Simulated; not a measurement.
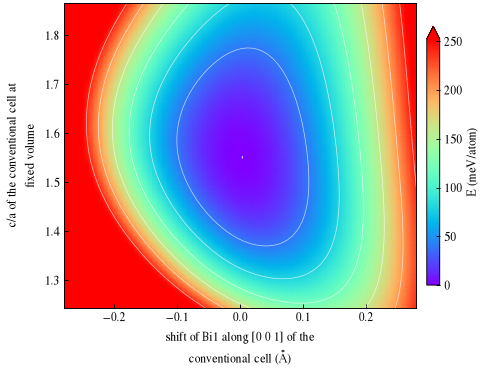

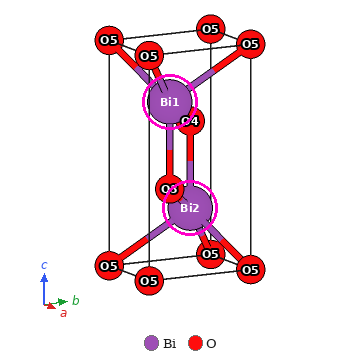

Energy landscape of Bi₂O₃ (P-3m1, No. 164; 5 atoms in the cell). The energy is mapped over a free internal coordinate and the cell. The first coordinate is: shift of Bi1 along [0 0 1] of the conventional cell, Cartesian (0 0 1), its symmetry partners moved as symmetry demands (measured in the relaxed cell); the second: c/a of the conventional cell at fixed volume. Nothing is relaxed (all other coordinates fixed). Grid: 5 × 5 points. Points are written as (first, second). All energies are given in meV/atom relative to the lowest grid point. Computed with DFT PBE, scalar-relativistic, plane waves, PAW. Settings: cutoff 520 eV, k-mesh 9×9×6 in the order of the run's cell vectors, gaussian smearing 0.05 eV, no spin polarisation.

Drawn: a smooth colour map with a few white contour lines, one colour for all values above the top of the scale. Between grid points the surface is interpolated. The second picture is the structure at the lowest point

### Describe this landscape.

The lowest grid point is at (0.00 Å, 1.554). It is the only kind of minimum in the scanned range. The highest grid point, (−0.28 Å, 1.243), lies 982 meV/atom above the lowest. Round the minimum the valley is somewhat tilted: raising the first coordinate shifts the best value of the second coordinate downwards (coupling k₁₂/√(k₁₁k₂₂) about 0.2).

The input of one point:

```yaml
crystal:
  lattice:
    - [3.8864779877, 0.0, 0.0]
    - [-1.9432389938, 3.3657886686, 0.0]
    - [0.0, 0.0, 6.0399538886]
  atoms:
    - { symbol: Bi, position: [0.6666666667, 0.3333333333, 0.7552216642] }
    - { symbol: Bi, position: [0.3333333333, 0.6666666667, 0.2447783358] }
    - { symbol: O, position: [0.6666666667, 0.3333333333, 0.3686653869] }
    - { symbol: O, position: [0.3333333333, 0.6666666667, 0.6313346131] }
    - { symbol: O, position: [0.0, 0.0, 0.0] }
basis:
  ecutwfc: 520.0
kpoints:
  mp_grid: { grid: [9, 9, 6] }
hamiltonian:
  xc: pbe
scf:
  occupations: { method: gaussian, width: 0.05 }
output:
  forces: true
  stress: true
  eigenvalues: true
```

Time for the 25 points that were run: 3.8 min on 1 thread of Arm Neoverse V2, with other jobs on the host.
